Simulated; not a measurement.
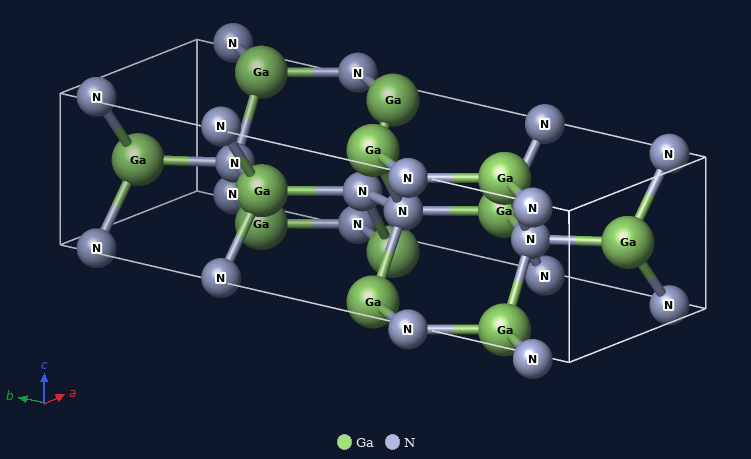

A ball-and-stick rendering, viewed from a general direction. Lines trace the edges of the conventional unit cell.

GaN, space group Pnnm (No. 58), a = 4.55 Å, b = 12.97 Å, c = 3.22 Å, α = 90.00°, β = 90.00°, γ = 90.00°.

Electronic-structure method: DFT PBE, scalar-relativistic, plane waves, PAW. Parameters: 420 eV cutoff, k-points about 0.24 Å⁻¹ apart, Gaussian smearing of 0.05 eV, no spin polarisation.

Is it conducting or gapped at this level?

A semiconductor at this level, with a gap of 0.91 eV on the k-mesh (the true edges may lie between mesh points, so the gap can be somewhat smaller).

Origin of the cell: a structure based on an entry of the Materials Project. It was relaxed with DFT PBE, scalar-relativistic, plane waves, PAW under a constraint or pressure on the cell, so some stress remains.

Time and hardware: the PBE cell relaxation behind this (16 atoms in its input) took 3.2 min (wall time) on 2 threads of Arm Neoverse V2, with a peak memory of 0.83 GiB. The host was shared, so the time is rough. The program was a development build.
